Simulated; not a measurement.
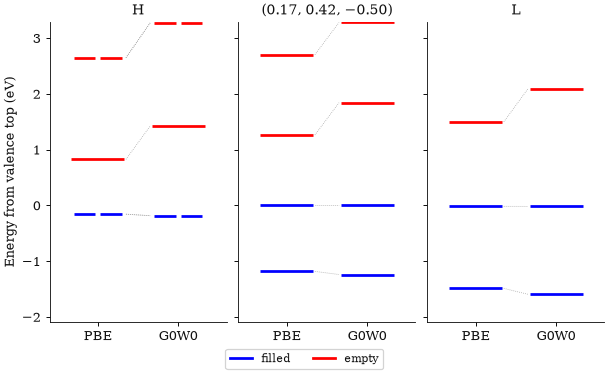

Levels at H, (0.17, 0.42, −0.50) and L in PBE and in G0W0, each set counted from its own valence top. Degenerate partners of corrected states are drawn at the same energy at named points, and can be missing at the others.

System: Se, space group P3_121, 3 atoms in the cell, relaxed with r2SCAN+rVV10; a = 4.293 Å, c = 5.041 Å (hexagonal axes). Starting point: PBE, built-in PAW set, no spin polarisation, no spin-orbit coupling, 12×12×6 k mesh, 420 eV cutoff, fixed occupations. Many-body step: G0W0 with empty bands 130, screening cutoff 80 eV and frequency treatment contour deformation.

### By how much does the gap open?

Over the k points that were corrected, the smallest gap goes from 0.83 eV in PBE ((0.17, 0.42, −0.50) to H) to 1.42 eV in G0W0 ((0.17, 0.42, −0.50) to H), a change of +0.59 eV (+72 %).

### Is the correction a rigid shift of the empty levels?

Counted from the valence top, the lowest empty level moves by +0.59 eV at H, +0.58 eV at (0.17, 0.42, −0.50) and +0.59 eV at L; over the 38 points that were corrected the shifts run from +0.52 to +0.63 eV: a spread of 0.11 eV on a mean of 0.56 eV, so one scissor shift describes this level only roughly. Only two empty levels a point were corrected, so a higher one could drop under them. The top filled level also moves against the valence top, by −0.12 eV at A.

### What are the quasiparticle weights at the band edges?

The quasiparticle weight (renormalisation factor) lies between 0.68 and 0.75 for the top filled and first empty levels.

```csv
k point,PBE direct gap (eV),G0W0 direct gap (eV)
H,0.98,1.61
"(0.17, 0.42, −0.50)",1.26,1.84
L,1.52,2.11
```

The GW screening of so narrow a gap isn't settled on this k mesh. Spin-orbit coupling is left out, which matters for Se. The cell comes from a database of computed structures, and whether it is the stable form of this composition wasn't checked. Bands, cutoffs and mesh are finite, so these values aren't at the basis limit.

Run time: the run behind this (3 atoms in its input) took 6.1 min on one NVIDIA H100 GPU, with 4 threads of AMD EPYC 7R13 (Zen 3). The host was shared with other jobs. The program was a development build.
